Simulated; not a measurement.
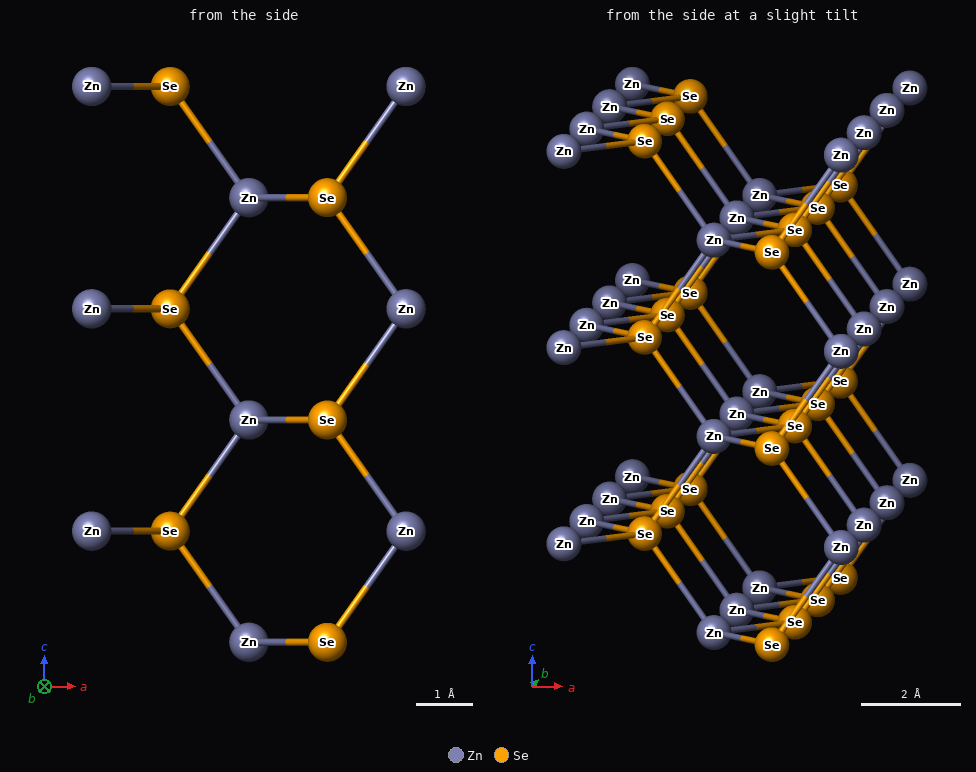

A ball-and-stick picture of a periodic slab, seen from the side and from the side at a slight tilt. The surface normal points up in side views; the vacuum is left out. 1×3 cells are drawn in the plane, with atoms at the edges repeated.

The cell holds 6 Zn, 6 Se.

Which elements lie outermost on each side?

The top face ends in Se and Zn, the bottom face in Se and Zn. The two faces are alike.

Estimate the thickness.

About 10 Å from the lowest to the highest atom.

Give the sequence of planes from the top.

Six planes: ZnSe / ZnSe / ZnSe / ZnSe / ZnSe / ZnSe.

Starting structure: a structure as deposited in the Crystallography Open Database. The crystal was then opened or pressed together across a cut. It was the input of a calculation with the program.

At this level of theory the run's own cell isn't at rest (forces up to 1.3 eV/Å), so its distances can differ from those at equilibrium, the more so the softer the solid.

The PBE single point behind this (12 atoms in its input) needed 87 s (wall time) on 2 threads of Arm Neoverse V2, with a peak memory of 1.1 GiB. The host was shared, and the program was a development build.
